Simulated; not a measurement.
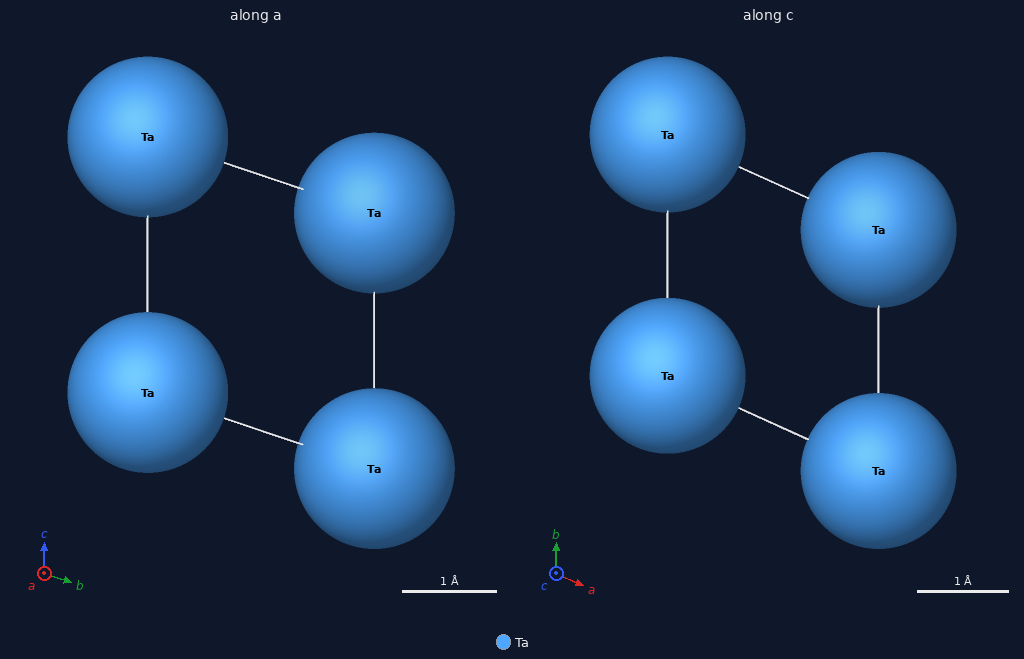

Drawn in the spheres-only manner and seen along the a axis and along the c axis. The conventional unit cell is drawn as a box.

Ta, space group P-1 (No. 2), a = 2.60 Å, b = 2.73 Å, c = 2.79 Å, α = 102.94°, β = 101.33°, γ = 110.44°.

The calculation used DFT PBEsol, scalar-relativistic, plane waves, PAW, with a cutoff energy of 420 eV, k-points about 0.22 Å⁻¹ apart, Gaussian smearing of 0.15 eV, no spin polarisation.

> Does it come out as a metal, or with a gap?

No gap: in this calculation bands cross the Fermi level.

> What is the pressure at this volume?

The computed pressure is 10.9 GPa (compressed: it would expand). The stress isn't hydrostatic: its largest component is 19.9 GPa in size.

Provenance: a structure as deposited in the Crystallography Open Database. The cell was then strained or its atoms displaced on purpose. A calculation with the program used it as input.

At this level of theory the cell isn't at rest (compressed, at 11 GPa), so its distances can differ from those at equilibrium, the more so the softer the solid.

The PBEsol single point behind this took 7.5 s of wall time on one thread of Intel Xeon 6975P-C (Granite Rapids), with a peak memory of 0.6 GiB. Command: `dft run input.yaml --threads 1 --pin off --max-ram 2560MiB --backend cpu --events-out ev --progress --plain --runs-dir out`. The host was shared, and the program was a development build.
